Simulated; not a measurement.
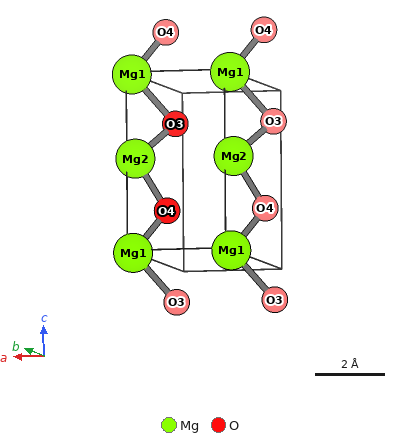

**Figure 1.** The structure as given in the input (ball-and-stick view of the cell of the calculation, set on other vectors, seen at an oblique angle; neighbours outside the cell are drawn fainter; atoms are numbered from 1 in the order of the input). Near neighbours in the crystal (not all of them lie inside the picture): Mg has 2 O at 1.65 to 1.94 Å; O has 2 Mg at 1.65 to 1.94 Å.

**What a change does: single-point calculation on MgO**

System: MgO (4 atoms in the cell).
Method of run A: DFT PBE, scalar-relativistic, plane waves, PAW, no spin polarisation.

The structure derives from a Materials Project entry. Text and figures count atoms from 1; the logs count them from 0 in places.

The input, run A:
```yaml
crystal:
  lattice:
    - [2.9534004389, 0.0220900474, 0.0139123138]
    - [-1.4575696773, 2.4987077702, 0.0048639411]
    - [0.0253815786, 0.0249005942, 5.4016542458]
  atoms:
    - { symbol: Mg, position: [0.0718505439, 0.0879697933, 0.0059955376] }
    - { symbol: Mg, position: [0.1003305677, 0.1303246668, 0.4743033552] }
    - { symbol: O, position: [0.3392072376, 0.6422211382, 0.255237436] }
    - { symbol: O, position: [0.1552783175, 0.4728177349, 0.7644636713] }
basis:
  ecutwfc: 420
kpoints:
  mp_grid: { grid: [12, 12, 4] }
hamiltonian:
  xc: pbe
scf:
  occupations: { method: gaussian, width: 0.05 }
output:
  forces: true
  stress: true
  eigenvalues: true
```

Launched with:
```bash
dft run input.yaml --threads 1 --pin off --max-ram 2560MiB --backend cpu --events-out ev --progress --plain --runs-dir out
```

Hardware: 1 thread of Intel Xeon (Sapphire Rapids), 32 GiB of memory available, shared host.

Output, shortened to warnings, some set-up lines, iterations and results (run A):
```
Basis set: ecut = 420 eV, 773 PW (Γ), exchange–correlation on 40×40×80 points (8 copies of the dense FFT grid, shifted against one another)
Symmetry: 1 space group operations
k-points: 292 of 576 (time reversal used)
Initial density: superposition of atomic densities (neutral atoms: chi_scale 0, normalization atom), corrected by the library's trained network
[...]
SCF iter   1: F=—  HF=-4984.817935 eV  |F-HF|=—  |Δ(HF+E_count)|=         —  Δρ=2.73e-3  dr2=1.95e-3  ethr=1.77e-3  ⟨swp⟩=5.8  Hψ=27695  notcnv=0
SCF iter   2: F=—  HF=-4984.817076 eV  |F-HF|=—  |Δ(HF+E_count)|=   8.59e-4  Δρ=1.10e-3  dr2=2.22e-4  ethr=6.09e-6  ⟨swp⟩=2.7  Hψ=12185  notcnv=0
SCF iter   3: F=—  HF=-4984.817075 eV  |F-HF|=—  |Δ(HF+E_count)|=   9.21e-7  Δρ=2.42e-4  dr2=9.59e-6  ethr=6.93e-7  ⟨swp⟩=2.9  Hψ=10236  notcnv=0
SCF iter   4: F=—  HF=-4984.817083 eV  |F-HF|=—  |Δ(HF+E_count)|=   7.40e-6  Δρ=5.42e-5  dr2=6.56e-7  ethr=3.00e-8  ⟨swp⟩=2.1  Hψ=9937  notcnv=0
SCF iter   5: F=-4984.817083 eV  HF=-4984.817083 eV  |F-HF|=2.35e-8  |Δ(HF+E_count)|=   7.64e-7  Δρ=1.11e-5  dr2=6.23e-8  ethr=2.05e-9  ⟨swp⟩=2.0  Hψ=7609  notcnv=0
SCF iter   6: F=-4984.817083 eV  HF=-4984.817083 eV  |F-HF|=1.18e-9  |Δ(HF+E_count)|=   4.18e-9  Δρ=3.06e-6  dr2=4.01e-9  ethr=1.95e-10  ⟨swp⟩=2.8  Hψ=19826  notcnv=0
SCF 1 converged in 6 iterations: F = -4984.817083 eV  dr2 = 4.01e-9
SCF converged after 6 iterations
Free energy (F): -4984.817083 eV
Harris-Foulkes:  -4984.817083 eV  (|F-HF|=1.18e-9)
Internal energy: -4984.817083 eV  (E = F + TS)
E sigma→0 (E₀):  -4984.817083 eV
Fermi energy:    9.602406 eV
--- Per-component energies (eV) ---
  E_band       = -611.931887
  E_kinetic    = 515.139358
  E_local      = -3467.124472  (includes V_loc(G=0)·N_el)
  E_nonlocal   = 287.206973
  E_hartree    = 1222.750170
  E_xc         = -211.172270
  E_vxc        = -270.615633  (∫ρ·V_xc dr)
  E_paw        = -898.986553  (= ΣΔE_a)
  E_vpaw       = -122.043579  (= ΣTr[D̂ρ^β])
  E_aug_tail   = 0.005024  (compensation charges beyond the density's cutoff)
  E_ewald      = -2432.635313
  E_smearing   = -0.000000  (= −TS)
  E_closure    = -0.000000  (closes the sum)
  Σ components = -4984.817083   (vs F -4984.817083, Δ=0.00e0)
--- Forces (eV/Å), atoms counted from 1 ---
  atom   1  Mg     1.42090774    -4.93425241     2.64990923
  atom   2  Mg     0.56315193    -4.14087171     2.59577963
  atom   3  O      0.24563906     4.09189824    -1.76726715
  atom   4  O     -2.22969729     4.98321322    -3.47842582
  max |Σ_I F_I| component: 1.27e-5 eV/Å
--- Stress (GPa, compression-positive) ---
       10.147592      -3.405595       5.401139
       -3.405599      36.616457     -23.923987
        5.401141     -23.923984      42.919476
  P = ⅓ Tr σ = 29.8945 GPa (298.945 kbar)
```

For run B the input was changed thus:
```diff
-    - [2.9534004389, 0.0220900474, 0.0139123138]
-    - [-1.4575696773, 2.4987077702, 0.0048639411]
-    - [0.0253815786, 0.0249005942, 5.4016542458]
+    - [2.9581581959, 2.73198e-05, -0.0002405351]
+    - [-1.4790549827, 2.5617059778, -8.36666e-05]
+    - [0.0006865393, 0.0006860378, 5.1566790898]
-    - { symbol: Mg, position: [0.0718505439, 0.0879697933, 0.0059955376] }
-    - { symbol: Mg, position: [0.1003305677, 0.1303246668, 0.4743033552] }
-    - { symbol: O, position: [0.3392072376, 0.6422211382, 0.255237436] }
-    - { symbol: O, position: [0.1552783175, 0.4728177349, 0.7644636713] }
+    - { symbol: Mg, position: [0.1666527254, 0.0833192272, -3.334e-07] }
+    - { symbol: Mg, position: [0.16668734, 0.0833512618, 0.4999993297] }
+    - { symbol: O, position: [0.4999884894, 0.7499941763, 0.2499999535] }
+    - { symbol: O, position: [-0.1666618882, 0.4166686679, 0.7500010503] }
+  xc_grid: 1
+  algorithm: direct_min
```

How does run B compare with run A?

With the same functional and potentials, run B lies 716.1 meV per atom lower (other lines of the input change too). The gap on the mesh goes from 2.06 to 4.13 eV. The pressure goes from 29.89 to 0.00 GPa. The largest force goes from 6.473 to 0.000 eV/Å. The volume per atom goes from 10.01 to 9.77 Å³. The plane waves at Γ go from 773 to 749. On the same kind of shared host run B took about 2 times as long.

Output, shortened to warnings, some set-up lines, iterations and results (run B):
```
Warning: 1 symmetry operations that the atoms keep within the bar at which the run's group was sought (crystal.symmetry.tolerance 1.0e-5, or twice it) were not taken beside the 1 unitary ones that the detection took (of a slab, those that keep its plane). If the more symmetric cell is meant, write the vectors of crystal.lattice to more decimals, or, with the positions in fractional coordinates, …
Basis set: ecut = 420 eV, 749 PW (Γ)
Symmetry: 1 space group operations
k-points: 292 of 576 (time reversal used)
Initial density: superposition of atomic densities (neutral atoms: chi_scale 0, normalization atom), corrected by the library's trained network
[...]
SCF iter   1: F=—  HF=-4987.681091 eV  |F-HF|=—  |Δ(HF+E_count)|=         —  Δρ=1.67e-3  dr2=7.08e-4  ethr=1.77e-3  ⟨swp⟩=9.7  Hψ=26472  notcnv=0
SCF iter   2: F=—  HF=-4987.681604 eV  |F-HF|=—  |Δ(HF+E_count)|=   5.13e-4  Δρ=1.16e-3  dr2=3.36e-4  ethr=2.21e-6  ⟨swp⟩=4.4  Hψ=17649  notcnv=0  defer=16
SCF iter   3: F=—  HF=-4987.681508 eV  |F-HF|=—  |Δ(HF+E_count)|=   9.56e-5  Δρ=1.30e-4  dr2=4.04e-6  ethr=1.24e-8  ⟨swp⟩=3.4  Hψ=23497  notcnv=0
SCF iter   4: F=-4987.681507 eV  HF=-4987.681507 eV  |F-HF|=1.81e-9  |Δ(HF+E_count)|=   1.18e-6  Δρ=2.86e-6  dr2=1.26e-9  ethr=1.24e-8  ⟨swp⟩=2.0  Hψ=10514  notcnv=0
SCF 1 converged in 4 iterations: F = -4987.681507 eV  dr2 = 1.26e-9
  Residual-converged pass: ⟨swp⟩=3.1  Hψ=15222  notcnv=0  max |occ|·‖R‖ = 6.7e-6 eV (tolerance 6.7e-6 eV)  dr2=1.10e-9  dr2_onsite=1.05e-9  max |Δocc| = 0.0e0
SCF converged after 4 iterations
Stability not checked: this state was not tested for a lower state beside it, because a direct minimisation reached the state, and no test of it is asked (direct_minimisation; see scf.lower_state_search)
Free energy (F): -4987.681507 eV
Harris-Foulkes:  -4987.681507 eV  (|F-HF|=1.81e-9)
Internal energy: -4987.681507 eV  (E = F + TS)
E sigma→0 (E₀):  -4987.681507 eV
Fermi energy:    9.821574 eV
--- Per-component energies (eV) ---
  E_band       = -606.048952
  E_kinetic    = 509.242118
  E_local      = -3286.214272  (includes V_loc(G=0)·N_el)
  E_nonlocal   = 285.570394
  E_hartree    = 1139.767778
  E_xc         = -209.842854
  E_vxc        = -268.856631  (∫ρ·V_xc dr)
  E_paw        = -900.092852  (= ΣΔE_a)
  E_vpaw       = -125.332261  (= ΣTr[D̂ρ^β])
  E_aug_tail   = 0.004885  (compensation charges beyond the density's cutoff)
  E_ewald      = -2526.116704
  E_smearing   = -0.000000  (= −TS)
  E_closure    = -0.000000  (closes the sum)
  Σ components = -4987.681507   (vs F -4987.681507, Δ=0.00e0)
--- Forces (eV/Å), atoms counted from 1 ---
  atom   1  Mg     0.00004003     0.00004055     0.00034779
  atom   2  Mg    -0.00009437    -0.00015966    -0.00030065
  atom   3  O      0.00020511     0.00004700     0.00002055
  atom   4  O     -0.00004038     0.00000867    -0.00006782
  max |Σ_I F_I| component: 1.10e-4 eV/Å
--- Stress (GPa, compression-positive) ---
       -0.007391      -0.001700      -0.002907
       -0.001700       0.004241      -0.003007
       -0.002907      -0.003007       0.002524
  P = ⅓ Tr σ = -0.0002 GPa (-0.002 kbar)
```

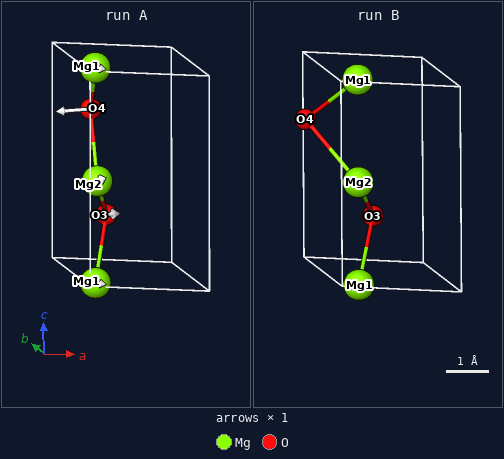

**Figure 2.** The two input geometries at one scale (ball-and-stick view of the cell of the calculation, seen slightly off an axis). The white arrows on the first give the shifts of the atoms relative to the cell, with their mean removed, at true length. The largest move relative to the cell is that of O4, 0.88 Å. By element the largest moves are O 0.88 Å, Mg 0.32 Å. (The mean shift of all atoms is removed.) The drawn cell changes as follows: a 2.954 → 2.958 Å (+0.2 %), b 2.893 → 2.958 Å (+2.3 %), c 5.402 → 5.157 Å (−4.5 %), α 89.8° → 90.0°, β 89.5° → 90.0°, γ 119.8° → 120.0°; the volume changes by −2.4 %. Among the contacts that change: Mg2–O4 3.190 → 2.140 Å, Mg1–O4 3.090 → 2.140 Å, Mg2–O3 1.739 → 2.140 Å, Mg1–O3 1.945 → 2.140 Å.

The two runs side by side:

```tsv
quantity	run A	run B
outcome	converged	converged
free energy per atom (eV)	−1246.2043	−1246.9204
gap on the mesh (eV)	2.06	4.13
pressure (GPa)	29.89	0.00
volume per atom (Å³)	10.01	9.77
largest force (eV/Å)	6.473	0.000
SCF iterations	6	–
irreducible k-points	292	292
plane waves at Γ	773	749
wall time (shared host)	10 s	20 s
```

For run B: Warnings: near-symmetries of the structure were not used.
